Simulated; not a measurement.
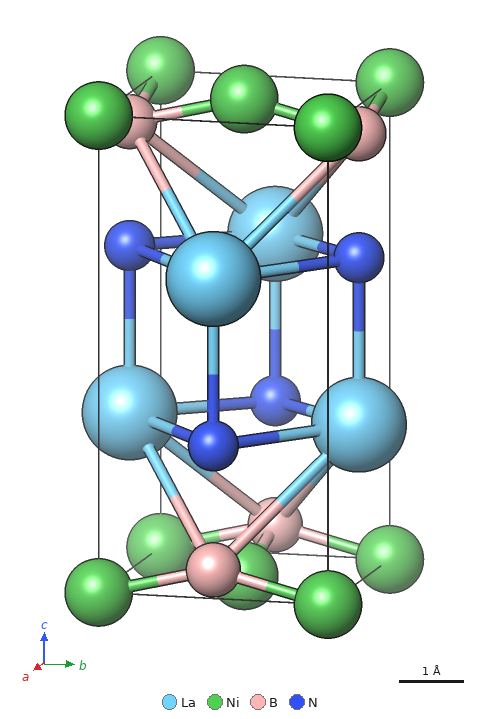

We look at a ball-and-stick model of the crystal slightly off an axis. The frame is the conventional unit cell; atoms at its boundary are shown with their periodic copies.

What ratio of elements does the structure have?

Answer. LaNiBN. The cell holds 2 La, 2 Ni, 2 B, 2 N, counting shared atoms by their share.

Which Bravais lattice does it have?

Answer. Primitive tetragonal.

What is the Hermann-Mauguin symbol of the space group?

Answer. P4/nmm (No. 129), with La on 2c, Ni on 2a, B on 2c and N on 2c.

It goes back to a structure as deposited in the Crystallography Open Database. Earlier steps of the study, as a rule a relaxation of our own, may have changed the cell and positions, so they can lie some per cent off the listed ones. It was the input of a calculation with the program.

At this level of theory the run's own cell isn't at rest (force components up to 3.8 eV/Å), so its distances can differ from those at equilibrium, the more so the softer the solid.

The PBEsol single point behind this (8 atoms in its input) took 4.8 s of wall time on 8 threads of Intel Xeon Platinum 8259CL (Skylake/Cascade Lake), with a peak memory of 0.81 GiB. The host was shared, so the time is rough. The program was a development build.
